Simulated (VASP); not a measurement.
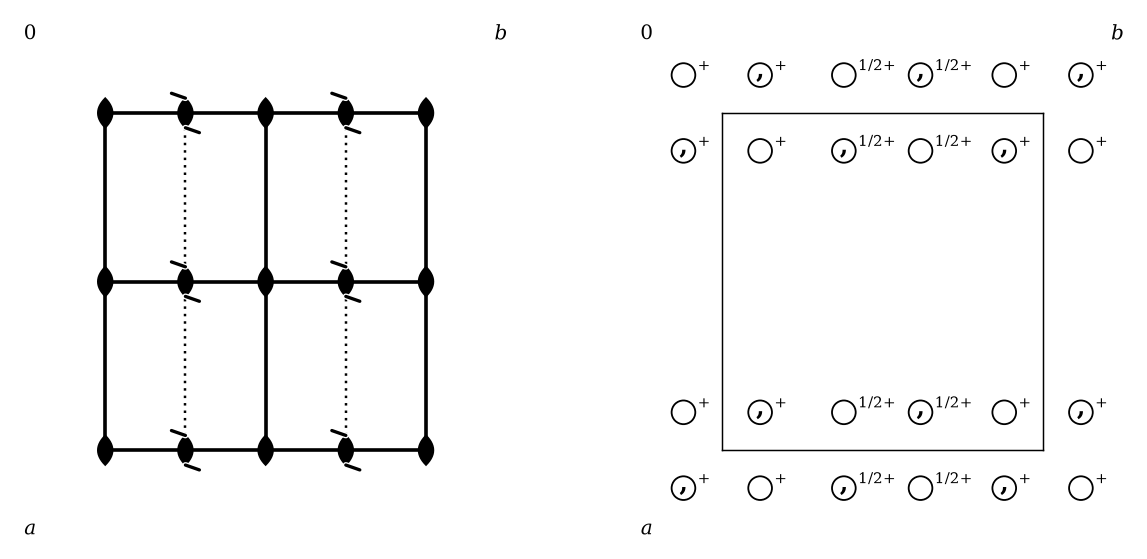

Symmetry elements (left) and general positions (right) of a space group, projected down c, computed from the operations of a computed or model structure of composition TiSi.

Symbols follow the International Tables: origin at the upper left, the third axis towards the viewer; heavy, dashed, dotted, dash-dotted and dash-dot-dot lines are mirror, in-plane glide, out-of-plane glide, diagonal (n; with arrows d) and double (e) glide planes seen edge on; arrows at the rim are 2 (full head) and 2₁ (half head) axes in the plane; the corner sign is a plane parallel to the page; fractions are heights. Handed screw axes carry their printed symbol instead of tails.

A circle is a general position, a comma marks the mirror image, + and − with a fraction give the height (along the projection axis: ½+ is ½ plus the coordinate, − is its negative), and a split circle stands for two positions above each other.

> Which space group is it?

No. 38, Amm2; A-centred orthorhombic, point group mm2, 8 general positions a cell.

> List the elements shown.

2₁ axes along c at (0, 1/4), (0, 3/4), (1/2, 1/4), (1/2, 3/4); 2 axes along c at (0, 0), (0, 1/2), (1/2, 0), (1/2, 1/2); mirror planes normal to a, at x = 0, 1/2; mirror planes normal to b, at y = 0, 1/2; c glide planes normal to b, at y = 1/4, 3/4. Heights repeat every half period; positions are (a, b) fractions, modulo 1.

> Write the general positions (in any order).

For each centring vector (0, 0, 0), (0, 1/2, 1/2):
x, y, z; −x, −y, z; −x, y, z; x, −y, z

Cost: the PBE single point behind this (2 atoms in its input) took 20 s on one MPI rank of Intel Xeon 6975P-C (Granite Rapids). The command was `mpirun -np 1 vasp_std > vasp.out`. The host was shared, so the time is rough.
